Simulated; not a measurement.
# Run report: VO$_{2}$, single-point calculation (part 1 of 2)

System: VO$_{2}$ (P4₂/mnm, 12 atoms in the cell).
Method: DFT, PBE, plane waves, PAW, Ueff = 3.25 eV on V d, spin-polarised.

The structure derives from an entry of the Crystallography Open Database. Figures and captions count atoms from 1; the log counts them from 0 in places.

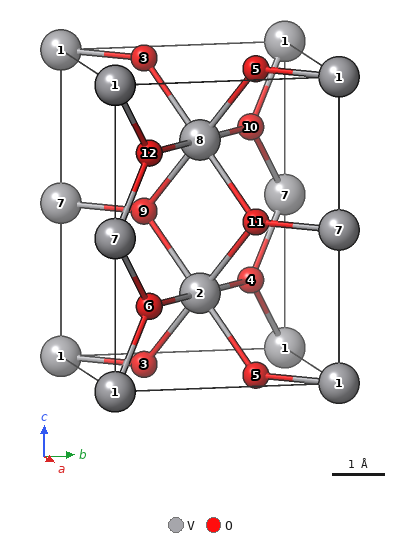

**Figure 1.** The input geometry (ball-and-stick view of the cell of the calculation, seen slightly off an axis; atoms are numbered from 1 in the order of the input).

Input
```yaml
crystal:
  lattice:
    - [4.470940146, 0.0, 0.0]
    - [0.0, 4.4708970555, -3.35e-08]
    - [0.0, 4.52e-08, 6.0239565526]
  atoms:
    - { symbol: V, position: [0.0, 0.0, 0.0], spin: 1.0 }
    - { symbol: V, position: [0.5, 0.5, 0.25], spin: 1.0 }
    - { symbol: O, position: [0.2987624799, 0.2988037361, 0.0] }
    - { symbol: O, position: [0.2012375201, 0.7988037361, 0.25] }
    - { symbol: O, position: [0.7012375201, 0.7011962639, 0.0] }
    - { symbol: O, position: [0.7987624799, 0.2011962639, 0.25] }
    - { symbol: V, position: [0.0, 0.0, 0.5], spin: -1.0 }
    - { symbol: V, position: [0.5, 0.5, 0.75], spin: -1.0 }
    - { symbol: O, position: [0.2987624799, 0.2988037361, 0.5] }
    - { symbol: O, position: [0.2012375201, 0.7988037361, 0.75] }
    - { symbol: O, position: [0.7012375201, 0.7011962639, 0.5] }
    - { symbol: O, position: [0.7987624799, 0.2011962639, 0.75] }
basis:
  ecutwfc: 300
  ecutrho_ratio: 4
kpoints:
  mp_grid: { grid: [4, 4, 2] }
hamiltonian:
  xc: pbe
  hubbard: { sites: [{ species: V, l: d, u_eff: 3.25 }] }
scf:
  occupations: { method: gaussian, width: 0.05 }
output:
  forces: true
  stress: true
  eigenvalues: true
  populations: true
  hubbard: { sites: [{ species: V, l: d }] }
magnetization:
  spin_polarized: true
```

Run on 2 threads of Intel Xeon @ 2.50GHz (Skylake/Cascade Lake), 64 GiB of memory available, shared host.

Launched with:
```bash
dft run input.yaml --threads 2 --pin off --max-ram 5120MiB --backend cpu --events-out ev --progress --plain --runs-dir out
```

The program's output
```
Warning: basis.ecutwfc = 300 eV is below the records' recommended 420 eV, and the density's cutoff is lower with it unless basis.ecutrho_ratio is high enough to keep the records' density cutoff: compare with a run at a higher cutoff
Warning: basis.ecutrho_ratio = 4 (ecutrho = 1200 eV) is below the records' recommended 1680 eV
V: projections on atomic orbitals take those of the free atom [Ne] 3s2 3p6 3d3 4s2, of charge +0.00 (hamiltonian.pseudopotentials.projection_atoms); the dataset's partial waves leave at most 5.8e-7 of an orbital's norm unspanned inside its sphere
O: projections on atomic orbitals take those of the free atom [He] 2s2 2p4, of charge +0.00 (hamiltonian.pseudopotentials.projection_atoms); the dataset's partial waves leave at most 1.9e-8 of an orbital's norm unspanned inside its sphere
Engine: dft, x86_64-unknown-linux-gnu
Pseudopotentials: kind: paw
Pseudopotential: V, paw, valence charge 13, recommended cutoff 420 eV (normal), V.paw
Pseudopotential: O, paw, valence charge 6, recommended cutoff 420 eV (normal), O.paw
Functional definition: PBE
  parameter kappa = 0.804
  parameter beta = 0.06672455060314922
  exchange = pbe_x(kappa = kappa, mu = beta*pi^2/3)
  correlation = pbe_c(beta = beta)
Crystal: 12 atoms, lattice volume = 120.414 Å³
Basis set: ecut = 300 eV, 1433 PW (Γ), exchange–correlation on 54×54×72 points (8 copies of the dense FFT grid, shifted against one another)
Bands: 64, of which v1, the nominal top of the filled ones, is band 50 counted from 1 (49 counted from 0)
Symmetry: 4 space group operations
Space group: P21212 (ITA 18), of the structure as read, at distance tolerance 4.9e-5 Å
Magnetic group: BNS 18.21 (UNI 119), of the structure as read, at distance tolerance 4.9e-5 Å
k-points: 18 of 32
Non-local potential: V, projectors of the file, l = 0: 3, l = 1: 2, l = 2: 3, l = 3: 1
Non-local potential: O, projectors of the file, l = 0: 2, l = 1: 2, l = 2: 1
PAW form: soft (Blöchl's): semilocal exchange-correlation on the pseudo side does not see the compensation charge
PAW one-centre angular grid: V, 590 points (default); XC on 64 Gauss nodes
PAW one-centre angular grid: O, 110 points (default); XC on 64 Gauss nodes
Initial density: superposition of atomic densities (chi_scale 0.1, normalization cell, long waves kept (reshape's long-wave potential 0.00 eV rms))
Starting moments: Σ|m| = 4 μB on 4 of 12 sites
Starting magnetic order: antiferromagnet; a translation exchanges its spin sublattices: spin-degenerate at every k-point
Initial wavefunctions: pseudopotential atomic-orbital guess
Functional: x = pbe(κ = 0.804, μ = 0.2195149727645171), c = pbe(β = 0.06672455060314922)
iter 1 solved again at ethr=2.45e-3 eV; its pass at ethr=3.10e-3 eV (dr2=2.45e0 eV) is discarded
SCF iter   1: F=—  HF=-16178.627111 eV  |F-HF|=—  |Δ(HF+E_count)|=         —  Δρ=2.99e-2 (↑2.99e-2 ↓2.99e-2)  dr2=2.46e0  dr2_m=2.13e-1  M=0.000 μB ∫|m|=4.664 μB  β_m=1.00  ethr=2.45e-3  ⟨swp⟩=1.4  Hψ=4857  notcnv=0
preconditioner: auto → Kerker (q_TF=auto, 2.645 Å⁻¹)  [metal: Δε(μ)=0.028 eV  Ē_g=9.155 eV  σ=0.050 eV  W_gap=0.28  n_scr=36 (ndim 8)  ℏωp=27.9 eV  f_vac=0.000  D(μ)=19.35/eV (n_scr^D=310)]
spin=Collinear: Kerker preconditioning applied to the charge; magnetization (m = ρ↑ − ρ↓) channel mixes plain (no charge-response kernel on spin).
SCF iter   2: F=—  HF=-16179.136954 eV  |F-HF|=—  |Δ(HF+E_count)|=   5.10e-1  Δρ=2.57e-2 (↑2.57e-2 ↓2.57e-2)  dr2=1.72e0  dr2_m=1.20e-1  M=0.000 μB ∫|m|=5.139 μB  β_m=1.00  ethr=2.45e-3  ⟨swp⟩=2.0  Hψ=1378  notcnv=0
SCF iter   3: F=—  HF=-16179.640988 eV  |F-HF|=—  |Δ(HF+E_count)|=   5.04e-1  Δρ=1.91e-2 (↑1.91e-2 ↓1.91e-2)  dr2=7.83e-1  dr2_m=8.99e-2  M=0.000 μB ∫|m|=5.225 μB  β_m=1.00  ethr=1.72e-3  ⟨swp⟩=2.0  Hψ=1457  notcnv=0  defer=93
SCF iter   4: F=—  HF=-16180.280238 eV  |F-HF|=—  |Δ(HF+E_count)|=   6.39e-1  Δρ=6.01e-3 (↑6.01e-3 ↓6.01e-3)  dr2=6.84e-2  dr2_m=9.33e-3  M=0.000 μB ∫|m|=5.124 μB  β_m=0.30  ethr=7.83e-4  ⟨swp⟩=2.8  Hψ=2109  notcnv=0  defer=113
SCF iter   5: F=—  HF=-16180.852158 eV  |F-HF|=—  |Δ(HF+E_count)|=   5.72e-1  Δρ=5.34e-3 (↑5.34e-3 ↓5.34e-3)  dr2=5.26e-2  dr2_m=1.12e-2  M=0.000 μB ∫|m|=5.032 μB  β_m=0.30  ethr=6.84e-5  ⟨swp⟩=1.8  Hψ=1389  notcnv=0  defer=123
SCF iter   6: F=—  HF=-16181.180202 eV  |F-HF|=—  |Δ(HF+E_count)|=   3.28e-1  Δρ=3.73e-3 (↑3.73e-3 ↓3.73e-3)  dr2=3.44e-2  dr2_m=6.98e-3  M=0.000 μB ∫|m|=4.986 μB  β_m=0.30  ethr=5.26e-5  ⟨swp⟩=2.1  Hψ=1982  notcnv=0  defer=123
SCF iter   7: F=—  HF=-16181.332784 eV  |F-HF|=—  |Δ(HF+E_count)|=   1.53e-1  Δρ=2.78e-3 (↑2.78e-3 ↓2.78e-3)  dr2=2.82e-3  dr2_m=7.38e-3  M=0.000 μB ∫|m|=4.903 μB  β_m=0.30  ethr=3.44e-5  ⟨swp⟩=1.2  Hψ=1350  notcnv=0  defer=165
SCF iter   8: F=—  HF=-16181.420515 eV  |F-HF|=—  |Δ(HF+E_count)|=   8.77e-2  Δρ=2.76e-3 (↑2.76e-3 ↓2.76e-3)  dr2=4.89e-3  dr2_m=7.20e-3  M=0.000 μB ∫|m|=4.834 μB  β_m=0.30  ethr=2.82e-6  ⟨swp⟩=2.0  Hψ=1918  notcnv=0  defer=165
SCF iter   9: F=—  HF=-16181.467466 eV  |F-HF|=—  |Δ(HF+E_count)|=   4.70e-2  Δρ=2.41e-3 (↑2.41e-3 ↓2.41e-3)  dr2=2.94e-3  dr2_m=5.75e-3  M=0.000 μB ∫|m|=4.785 μB  β_m=0.30  ethr=2.82e-6  ⟨swp⟩=2.1  Hψ=1543  notcnv=0  defer=165
SCF iter  10: F=—  HF=-16181.492874 eV  |F-HF|=—  |Δ(HF+E_count)|=   2.54e-2  Δρ=2.14e-3 (↑2.14e-3 ↓2.14e-3)  dr2=2.41e-3  dr2_m=4.48e-3  M=0.000 μB ∫|m|=4.744 μB  β_m=0.30  ethr=2.82e-6  ⟨swp⟩=1.8  Hψ=1389  notcnv=0  defer=168
SCF iter  11: F=—  HF=-16181.506543 eV  |F-HF|=—  |Δ(HF+E_count)|=   1.37e-2  Δρ=1.71e-3 (↑1.71e-3 ↓1.71e-3)  dr2=6.67e-5  dr2_m=3.18e-3  M=0.000 μB ∫|m|=4.713 μB  β_m=0.30  ethr=2.41e-6  ⟨swp⟩=2.2  Hψ=1575  notcnv=0  defer=165
SCF iter  12: F=—  HF=-16181.514232 eV  |F-HF|=—  |Δ(HF+E_count)|=   7.69e-3  Δρ=1.50e-3 (↑1.50e-3 ↓1.50e-3)  dr2=1.38e-4  dr2_m=2.47e-3  M=0.000 μB ∫|m|=4.683 μB  β_m=0.30  ethr=6.67e-8  ⟨swp⟩=2.0  Hψ=1911  notcnv=0  defer=165
SCF iter  13: F=—  HF=-16181.518696 eV  |F-HF|=—  |Δ(HF+E_count)|=   4.46e-3  Δρ=1.31e-3 (↑1.31e-3 ↓1.31e-3)  dr2=1.83e-4  dr2_m=1.86e-3  M=0.000 μB ∫|m|=4.658 μB  β_m=0.30  ethr=6.67e-8  ⟨swp⟩=2.0  Hψ=1901  notcnv=0  defer=165
SCF iter  14: F=—  HF=-16181.521279 eV  |F-HF|=—  |Δ(HF+E_count)|=   2.58e-3  Δρ=1.10e-3 (↑1.10e-3 ↓1.10e-3)  dr2=9.60e-7  dr2_m=1.33e-3  M=0.000 μB ∫|m|=4.639 μB  β_m=0.30  ethr=6.67e-8  ⟨swp⟩=2.0  Hψ=1917  notcnv=0  defer=164
SCF iter  15: F=—  HF=-16181.522826 eV  |F-HF|=—  |Δ(HF+E_count)|=   1.55e-3  Δρ=9.47e-4 (↑9.47e-4 ↓9.47e-4)  dr2=6.82e-6  dr2_m=9.88e-4  M=0.000 μB ∫|m|=4.622 μB  β_m=0.30  ethr=9.60e-10  ⟨swp⟩=3.0  Hψ=2364  notcnv=0  defer=164
Mixer restart at iter 15: flushing history
spin-set hold released at iteration 15 (site moments contracting): the magnetisation degrees of freedom join the quasi-Newton model from the next iteration; the mixer history was flushed
SCF iter  16: F=—  HF=-16181.523775 eV  |F-HF|=—  |Δ(HF+E_count)|=   9.49e-4  Δρ=8.14e-4 (↑8.14e-4 ↓8.14e-4)  dr2=1.85e-5  dr2_m=7.26e-4  M=0.000 μB ∫|m|=4.607 μB  β_m=0.50  ethr=9.60e-10  ⟨swp⟩=3.6  Hψ=2446  notcnv=0  defer=164
SCF iter  17: F=—  HF=-16181.525343 eV  |F-HF|=—  |Δ(HF+E_count)|=   1.57e-3  Δρ=3.02e-4 (↑3.02e-4 ↓3.02e-4)  dr2=4.09e-5  dr2_m=8.67e-5  M=0.000 μB ∫|m|=4.558 μB  β_m=0.69  ethr=9.60e-10  ⟨swp⟩=4.6  Hψ=3299  notcnv=0  defer=164
SCF iter  18: F=—  HF=-16181.525456 eV  |F-HF|=—  |Δ(HF+E_count)|=   1.13e-4  Δρ=1.30e-4 (↑1.30e-4 ↓1.30e-4)  dr2=4.22e-5  dr2_m=9.25e-6  M=0.000 μB ∫|m|=4.539 μB  β_m=0.69  ethr=9.60e-10  ⟨swp⟩=3.0  Hψ=2548  notcnv=0  defer=164
SCF iter  19: F=—  HF=-16181.525459 eV  |F-HF|=—  |Δ(HF+E_count)|=   3.24e-6  Δρ=1.99e-5 (↑1.99e-5 ↓1.99e-5)  dr2=5.18e-7  dr2_m=2.72e-7  M=0.000 μB ∫|m|=4.534 μB  β_m=0.85  ethr=9.60e-10  ⟨swp⟩=2.8  Hψ=2094  notcnv=0  defer=165
iter 20 did not close the SCF: its close was put off for a magnetic moment that had not settled (scf_convergence_deferred on its scf_iter line)
SCF iter  20: F=-16181.525460 eV  HF=-16181.525460 eV  |F-HF|=4.73e-8  |Δ(HF+E_count)|=   3.10e-7  Δρ=6.38e-6 (↑6.38e-6 ↓6.38e-6)  dr2=3.37e-8  dr2_m=3.31e-8  M=0.000 μB ∫|m|=4.534 μB  β_m=0.92  ethr=1.00e-10  ⟨swp⟩=7.0  Hψ=4918  notcnv=0
iter 21 met the thresholds in force, and the SCF goes on: an eigenvalue changes by 0.16 meV, over its tolerance of 0.06 meV (output.eigenvalues, Limitations)
SCF iter  21: F=-16181.525460 eV  HF=-16181.525460 eV  |F-HF|=5.73e-9  |Δ(HF+E_count)|=   6.58e-8  Δρ=1.67e-6 (↑1.67e-6 ↓1.67e-6)  dr2=1.42e-8  dr2_m=4.85e-10  M=0.000 μB ∫|m|=4.534 μB  β_m=0.96  ethr=3.37e-11  ⟨swp⟩=2.0  Hψ=2945  notcnv=0
SCF iter  22: F=-16181.525460 eV  HF=-16181.525460 eV  |F-HF|=1.27e-11  |Δ(HF+E_count)|=   2.70e-9  Δρ=4.51e-7 (↑4.51e-7 ↓4.51e-7)  dr2=9.63e-10  dr2_m=1.68e-11  M=0.000 μB ∫|m|=4.534 μB  ethr=1.42e-11  ⟨swp⟩=1.0  Hψ=2677  notcnv=0
SCF 1 converged in 22 iterations: F = -16181.525460 eV  dr2 = 9.63e-10
  greatest PAW one-centre occupation: 1.001 electrons in one spin orbital (limit 2), on the V atom at site 7 (counted from 0), in its partial waves of l = 1
Symmetry: 2 space group operations
k-points: 18 of 32 (time reversal used)
Initial density: read from a saved state, or passed on in memory by an earlier SCF of this step, an earlier step, the calling program or the single point that the run made first
Starting moments: Σ|m| = 4 μB on 4 of 12 sites; this step starts from the density that it was given
Initial wavefunctions: those read from a saved state, or passed on in memory by an earlier step or the calling program
the translation (0, 0, 0.5) carries every atom to within crystal.symmetry.tolerance of an atom of its element with the starting moment reversed, but both spin channels are solved: the run starts from a saved state that isn't shown to keep it, or this solve from the single point that its walk made first
iter 1 solved again at ethr=1.00e-12 eV; its pass at ethr=1.00e-6 eV (dr2=9.74e-10 eV) is discarded
```

The run behind this (12 atoms in its input) took 88 s of wall time on 2 threads of Intel Xeon Platinum 8259CL (Skylake/Cascade Lake). The machine was shared, and the program was a development build.
